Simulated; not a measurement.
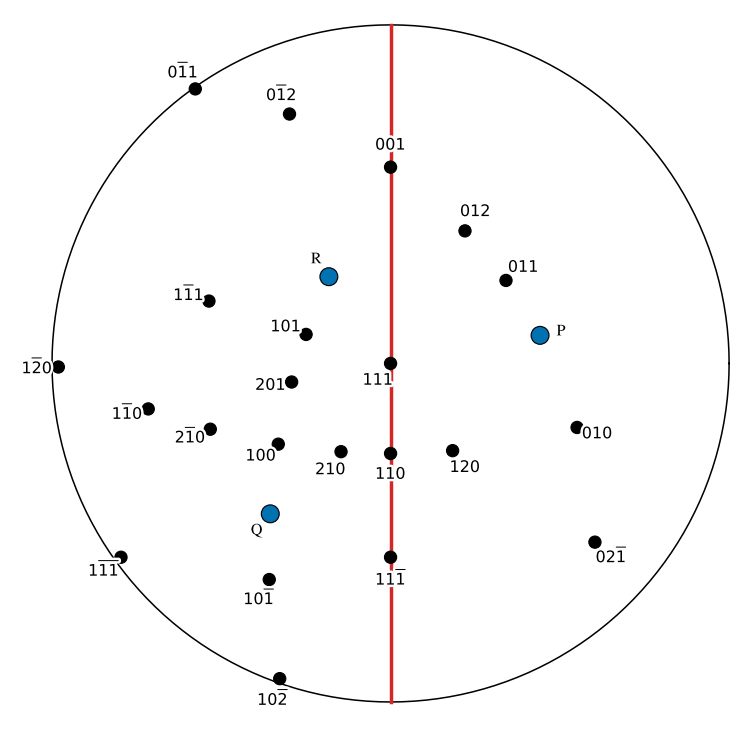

For Hg, the geometry relaxed with DFT PBE+D3(BJ), scalar-relativistic, plane waves, PAW: stereographic projection of plane normals (upper hemisphere) centred on (1 1 1). Symmetry computed with spglib at a tolerance of 0.002 Å; standard conventional cell.

a = 3.654 Å, b = 5.287 Å, c = 5.250 Å, α = 90.00°, β = 90.00°, γ = 90.00°.

Q: Index the poles marked P, Q, R.

A: P is (0 2 1), 48.4° from the centre; Q is (2 0 −1), 59.3° from the centre; R is (1 0 2), 34.9° from the centre.

Q: Which zone does the coloured great circle trace?

A: The zone [1 −1 0]: its poles satisfy h − k = 0.

Q: What is the angle between the normals of (1 1 0) and (2 −1 0), and what are their d_hkl = 1/|g|?

A: 53.7°; d = 3.006 Å and 1.727 Å.

The PBE+D3(BJ) cell relaxation behind this (4 atoms in its input) needed 5.2 min of wall time on one thread of Arm Neoverse V2, with a peak memory of 0.77 GiB. The host was shared, and the program was a development build.
